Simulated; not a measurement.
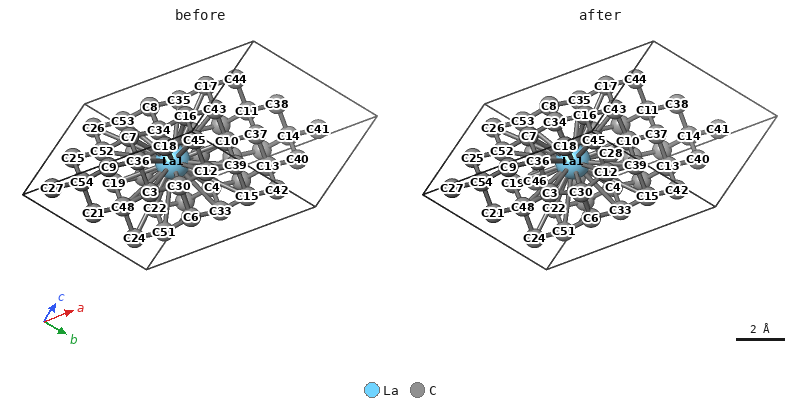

The structure of a defect cell of composition LaC53 before (left) and after (right) a relaxation, at one scale.

A ball-and-stick model of the cell of the calculation (origin shifted), seen from a free direction.

Computed with DFT, PBE, plane-wave PAW, default files, scalar-relativistic. Set-up: plane-wave cutoff 420 eV; k-point mesh 3 × 3 × 3; occupations fermi dirac; smearing width 0.01 eV; collinear spin; atoms relaxed in a fixed cell; force threshold 0.03 eV/Å; at most 40 steps.

> What changed between the two?

The largest move is that of a C atom, 0.57 Å along [1 1 1]. By element the largest moves are C 0.57 Å, La 0.01 Å. The cell stays as it was. Among the contacts that change: C–La 1.424 → 1.987 Å, C–La 1.588 → 2.040 Å, C–C 2.522 → 2.097 Å, C–C 1.544 → 1.453 Å. Among the angles between lasting bonds that change: La–C–C 109.5° → 90.6°, C–C–C 109.5° → 90.9°, C–C–C 109.5° → 93.6°. After 7 geometry steps the energy has fallen by 28.205 eV per cell of the calculation. Largest force component: 30 eV/Å at the start, 0.0078 eV/Å at the end. The program noted that the starting moments weren't kept.

Limits of the set-up: the periodic images lie only 7.6 Å apart, so the values are limited by the cell's size.

Cost: the run behind this (54 atoms in its input) took 2.7 min of wall time on 4 threads of Intel Xeon Platinum 8375C (Ice Lake), with a peak memory of 1.9 GiB. The command was `dft run input.yaml --threads 4 --pin off --max-ram 8192MiB --backend cpu --events-out ev --progress --plain --runs-dir out`. The host was shared, and the program was a development build.
